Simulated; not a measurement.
# FeS2: single-point calculation (part 1 of 3)

- system: FeS2 (Pnnm, 6 atoms in the cell)
- method: DFT PBE+U, spin-orbit coupling, plane waves, PAW, Ueff = 1 eV on Fe atom 1 d; Ueff = 1 eV on Fe atom 2 d

The structure derives from an entry of the Crystallography Open Database. It belongs to a series of runs on one base structure; here: canted directions free. Figures and captions count atoms from 1; the log counts them from 0 in places.

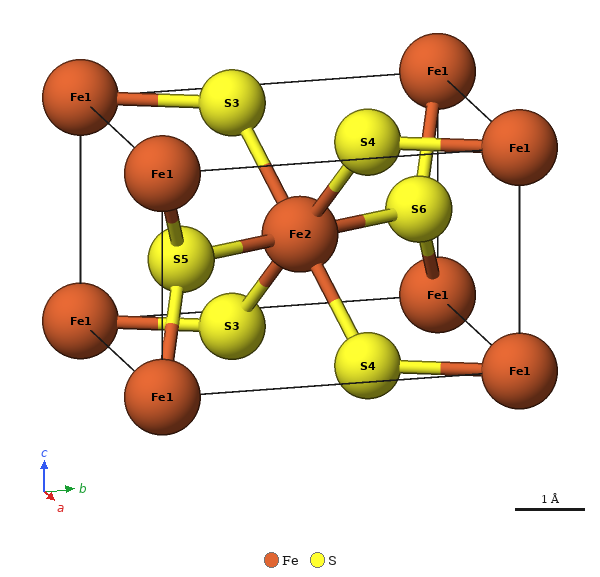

**Figure 1.** The structure (ball-and-stick view of the cell of the calculation, seen slightly off an axis; atoms are numbered from 1 in the order of the input).

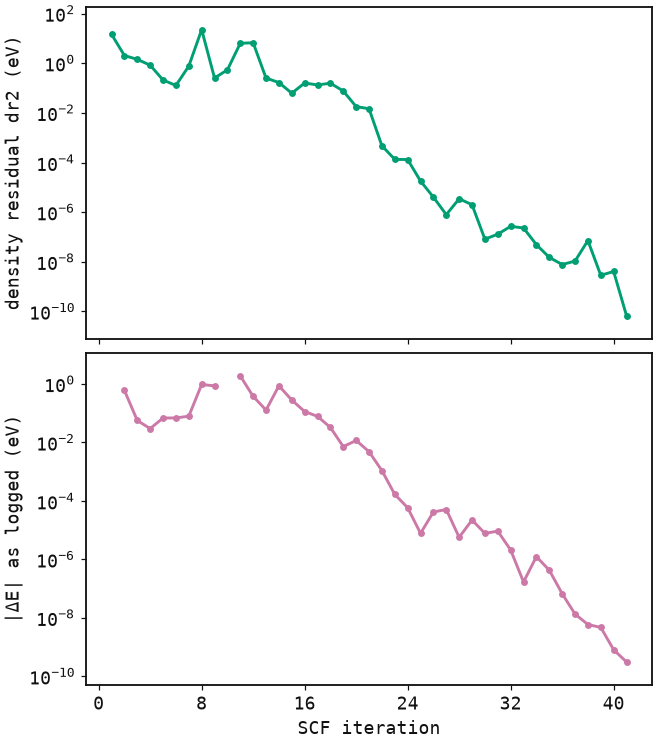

**Figure 2.** Convergence of the self-consistent field: density residual dr2 and size of the energy change against the SCF iteration. The residual falls unevenly and jumps up by a factor of two or more 8 times on the way down.

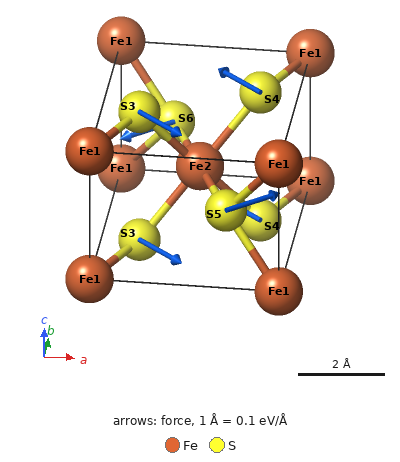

**Figure 3.** Forces on the atoms as blue arrows (ball-and-stick view of the cell of the calculation, seen at an oblique angle; atoms are numbered from 1 in the order of the input). The largest act on all 4 S atoms (0.15 eV/Å). The geometry is not a stationary point of this energy.

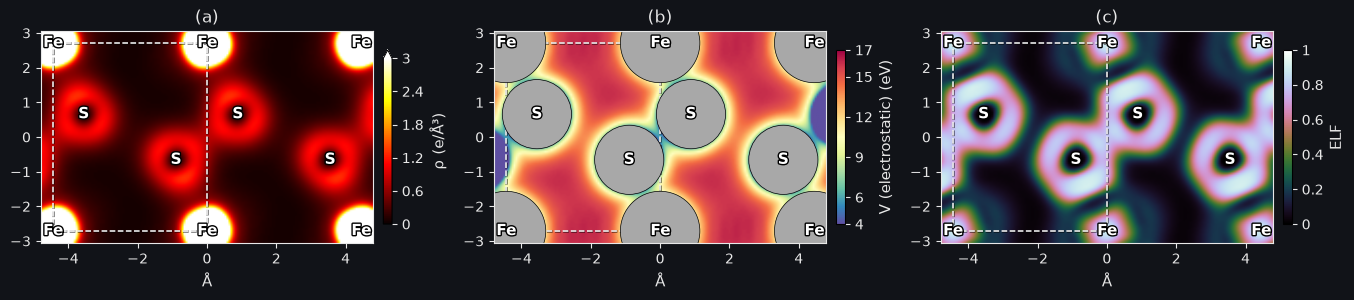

**Figure 4.** (a) valence charge density (pseudo); (b) electrostatic potential energy of an electron; (c) ELF on the (001) plane of the conventional cell. Grey discs, where drawn, cover atomic cores. Atoms in the plane: Fe and S. Fe–S (2.24 Å): ρ at the midpoint is about 0.63 e/Å³; the ELF is about 0.50 at the midpoint. Away from the nuclei the density in this plane falls to 0.05 e/Å³ at its lowest. The strong features right at Fe lie inside the PAW spheres (semicore, d or f shells) and say nothing about bonding. Outside the cores the potential energy rises away from the atoms and is highest about 2.0 Å from the nearest atoms; outside the discs it spans about 12 eV, and its zero is arbitrary. Core electrons are frozen (PAW), so the fields are smoothed inside the atomic spheres.

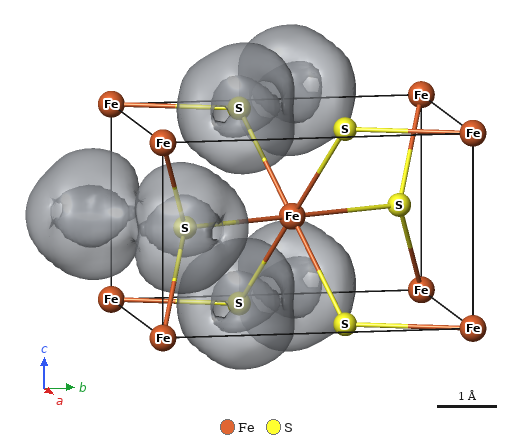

**Figure 5.** Isosurface of the electron localisation function at 0.7 (grey), seen slightly off an axis. Core shells and regions of very low density are left out. Sticks mark near contacts. The outline is the cell set on symmetry axes. Profiles from the grid: S–S (2.21 Å): the ELF peaks at about 0.85 between the atoms (a covalent bond). Fe–S (2.24 Å): the ELF is about 0.50 at the midpoint.

The input that produced these results follows, with the program's output.

### The input
```yaml
crystal:
  lattice:
    - [4.44459993, 0.0, 0.0]
    - [0.0, 5.42459991, 0.0]
    - [0.0, 0.0, 3.38639995]
  atoms:
    - { symbol: Fe, position: [0.0, 0.0, 0.0], spin: 4.0, spin_axis: [0.0, 0.0, 1.0] }
    - { symbol: Fe, position: [0.5, 0.5, 0.5], spin: 4.0, spin_axis: [0.866025, 0.0, 0.5] }
    - { symbol: S, position: [0.2004, 0.3787, 0.0] }
    - { symbol: S, position: [0.7996, 0.6213, 0.0] }
    - { symbol: S, position: [0.7004, 0.1213, 0.5] }
    - { symbol: S, position: [0.2996, 0.8787, 0.5] }
basis:
  ecutwfc: 420
  ecutrho_ratio: 4
kpoints:
  mp_grid: { grid: [4, 4, 6] }
hamiltonian:
  xc: pbe
  hubbard:
    sites:
      - { site: 0, l: d, u_eff: 1.0, starting_ns: [{ occupation_matrix: s0 }] }
      - { site: 1, l: d, u_eff: 1.0, starting_ns: [{ occupation_matrix: s1 }] }
    occupation_matrices:
      s0:
        spinor_matrix:
          - [[0.97, 0.0], [0.0, 0.0], [0.0, 0.0], [0.0, 0.0], [0.0, 0.0], [0.0, 0.0], [0.0, 0.0], [0.0, 0.0], [0.0, 0.0], [0.0, 0.0]]
          - [[0.0, 0.0], [0.18517, 0.0], [0.36004, 0.0], [0.0, 0.0], [0.0, 0.0], [0.0, 0.0], [0.0, 0.0], [0.0, 0.0], [0.0, 0.0], [0.0, 0.0]]
          - [[0.0, 0.0], [0.36004, 0.0], [0.80483, 0.0], [0.0, 0.0], [0.0, 0.0], [0.0, 0.0], [0.0, 0.0], [0.0, 0.0], [0.0, 0.0], [0.0, 0.0]]
          - [[0.0, 0.0], [0.0, 0.0], [0.0, 0.0], [0.97, 0.0], [0.0, 0.0], [0.0, 0.0], [0.0, 0.0], [0.0, 0.0], [0.0, 0.0], [0.0, 0.0]]
          - [[0.0, 0.0], [0.0, 0.0], [0.0, 0.0], [0.0, 0.0], [0.97, 0.0], [0.0, 0.0], [0.0, 0.0], [0.0, 0.0], [0.0, 0.0], [0.0, 0.0]]
          - [[0.0, 0.0], [0.0, 0.0], [0.0, 0.0], [0.0, 0.0], [0.0, 0.0], [0.02, 0.0], [0.0, 0.0], [0.0, 0.0], [0.0, 0.0], [0.0, 0.0]]
          - [[0.0, 0.0], [0.0, 0.0], [0.0, 0.0], [0.0, 0.0], [0.0, 0.0], [0.0, 0.0], [0.02, 0.0], [0.0, 0.0], [0.0, 0.0], [0.0, 0.0]]
          - [[0.0, 0.0], [0.0, 0.0], [0.0, 0.0], [0.0, 0.0], [0.0, 0.0], [0.0, 0.0], [0.0, 0.0], [0.02, 0.0], [0.0, 0.0], [0.0, 0.0]]
          - [[0.0, 0.0], [0.0, 0.0], [0.0, 0.0], [0.0, 0.0], [0.0, 0.0], [0.0, 0.0], [0.0, 0.0], [0.0, 0.0], [0.02, 0.0], [0.0, 0.0]]
          - [[0.0, 0.0], [0.0, 0.0], [0.0, 0.0], [0.0, 0.0], [0.0, 0.0], [0.0, 0.0], [0.0, 0.0], [0.0, 0.0], [0.0, 0.0], [0.02, 0.0]]
      s1:
        spinor_matrix:
          - [[0.7325, 0.0], [0.0, 0.0], [0.0, 0.0], [0.0, 0.0], [0.0, 0.0], [0.41136, 0.0], [0.0, 0.0], [0.0, 0.0], [0.0, 0.0], [0.0, 0.0]]
          - [[0.0, 0.0], [0.14387, 0.0], [-0.27003, 0.0], [0.0, 0.0], [0.0, 0.0], [0.0, 0.0], [0.07152, 0.0], [-0.1559, 0.0], [0.0, 0.0], [0.0, 0.0]]
          - [[0.0, 0.0], [-0.27003, 0.0], [0.60863, 0.0], [0.0, 0.0], [0.0, 0.0], [0.0, 0.0], [-0.1559, 0.0], [0.33984, 0.0], [0.0, 0.0], [0.0, 0.0]]
          - [[0.0, 0.0], [0.0, 0.0], [0.0, 0.0], [0.7325, 0.0], [0.0, 0.0], [0.0, 0.0], [0.0, 0.0], [0.0, 0.0], [0.41136, 0.0], [0.0, 0.0]]
          - [[0.0, 0.0], [0.0, 0.0], [0.0, 0.0], [0.0, 0.0], [0.7325, 0.0], [0.0, 0.0], [0.0, 0.0], [0.0, 0.0], [0.0, 0.0], [0.41136, 0.0]]
          - [[0.41136, 0.0], [0.0, 0.0], [0.0, 0.0], [0.0, 0.0], [0.0, 0.0], [0.2575, 0.0], [0.0, 0.0], [0.0, 0.0], [0.0, 0.0], [0.0, 0.0]]
          - [[0.0, 0.0], [0.07152, 0.0], [-0.1559, 0.0], [0.0, 0.0], [0.0, 0.0], [0.0, 0.0], [0.06129, 0.0], [-0.09001, 0.0], [0.0, 0.0], [0.0, 0.0]]
          - [[0.0, 0.0], [-0.1559, 0.0], [0.33984, 0.0], [0.0, 0.0], [0.0, 0.0], [0.0, 0.0], [-0.09001, 0.0], [0.21621, 0.0], [0.0, 0.0], [0.0, 0.0]]
          - [[0.0, 0.0], [0.0, 0.0], [0.0, 0.0], [0.41136, 0.0], [0.0, 0.0], [0.0, 0.0], [0.0, 0.0], [0.0, 0.0], [0.2575, 0.0], [0.0, 0.0]]
          - [[0.0, 0.0], [0.0, 0.0], [0.0, 0.0], [0.0, 0.0], [0.41136, 0.0], [0.0, 0.0], [0.0, 0.0], [0.0, 0.0], [0.0, 0.0], [0.2575, 0.0]]
    ns_hold: { iters: 8 }
scf:
  occupations: { method: gaussian, width: 0.05 }
  lower_state_search: "off"
  max_iter: 150
output:
  forces: true
  stress: true
  eigenvalues: true
  populations: true
  hubbard: { sites: [{ site: 0, l: d }, { site: 1, l: d }] }
  write_density: true
  write_potential: true
  elf: true
  volumetric_format: npy
magnetization:
  noncollinear: true
  spin_orbit: true
```

Command:
```bash
dft run input.yaml --threads 4 --pin off --max-ram 6144MiB --backend cpu --events-out ev --progress --plain --runs-dir out
```

### The program's output
```
Warning: output.stress: scf.convergence.dr2_threshold = 1e-7 eV (the SCF's general default) is looser than the 6e-10 eV advised for a printed stress (1e-10 eV for each atom of the cell: 6). What an SCF threshold leaves in a stress goes as its square root, and in the free energy as the threshold itself, and one threshold admits the most on a small cell: of the crystals measured, under no hybrid functional and no lock of the moments, on runs that ended without the residual-converged pass, on stresses that held no estimate of that error, the worst erred by over 100 MPa in a component at 1e-7 eV an atom and by under 5 at 1e-10. Set scf.convergence.dr2_threshold to 6e-10 eV or tighter. The threshold is an SCF's pass mark: one that does not reach it within its budget of iterations ends unconverged, or closes short of it on a stop that the run arms, and scf.convergence.dr2_threshold's page says what that costs each kind of run
Fe: projections on atomic orbitals take those of the free atom [Ne] 3s2 3p6 3d6 4s2, of charge +0.00 (hamiltonian.pseudopotentials.projection_atoms); the dataset's partial waves leave at most 1.4e-9 of an orbital's norm unspanned inside its sphere
S: projections on atomic orbitals take those of the free atom [Ne] 3s2 3p4, of charge +0.00 (hamiltonian.pseudopotentials.projection_atoms); the dataset's partial waves leave at most 1.5e-11 of an orbital's norm unspanned inside its sphere
Engine: dft, x86_64-unknown-linux-gnu
Pseudopotentials: kind: paw_fr
Pseudopotential: Fe, paw_fr, valence charge 16, recommended cutoff 420 eV (normal), Fe.paw#standard-fr
Pseudopotential: S, paw_fr, valence charge 6, recommended cutoff 420 eV (normal), S.paw#standard-fr
Functional definition: PBE
  parameter kappa = 0.804
  parameter beta = 0.06672455060314922
  exchange = pbe_x(kappa = kappa, mu = beta*pi^2/3)
  correlation = pbe_c(beta = beta)
Crystal: 6 atoms, lattice volume = 81.647 Å³
Basis set: ecut = 420 eV, 1607 PW (Γ), exchange–correlation on 60×80×48 points (8 copies of the dense FFT grid, shifted against one another)
Bands: 68, of which v1, the nominal top of the filled ones, is band 56 counted from 1 (55 counted from 0)
Symmetry: 2 space group operations
Magnetic group: BNS 2.4 (UNI 4), of the structure as read, at distance tolerance 4.3e-5 Å
k-points: 52 of 96
Projection manifold: j_resolved (fully-relativistic pseudo-atomic orbitals)
Non-local potential: Fe, projectors of the file, l = 0: 3, l = 1: 4, l = 2: 6, l = 3: 2
Non-local potential: S, projectors of the file, l = 0: 2, l = 1: 4, l = 2: 4
PAW form: soft (Blöchl's): semilocal exchange-correlation on the pseudo side does not see the compensation charge
PAW one-centre angular grid: Fe, 590 points (default); XC on 64 Gauss nodes
PAW one-centre angular grid: S, 110 points (default); XC on 64 Gauss nodes
Initial density: superposition of atomic densities (chi_scale 0.1, normalization cell, long waves kept (reshape's long-wave potential 0.00 eV rms))
Starting moments: Σ|m| = 8 μB on 2 of 6 sites
Initial wavefunctions: pseudopotential atomic-orbital guess
Functional: x = pbe(κ = 0.804, μ = 0.2195149727645171), c = pbe(β = 0.06672455060314922)
```

The run behind this (6 atoms in its input) took 2.1 min of wall time on 4 threads of AMD EPYC 7R13 (Zen 3), with a peak memory of 1.3 GiB. The host was shared, so the time is rough. The program was a development build.
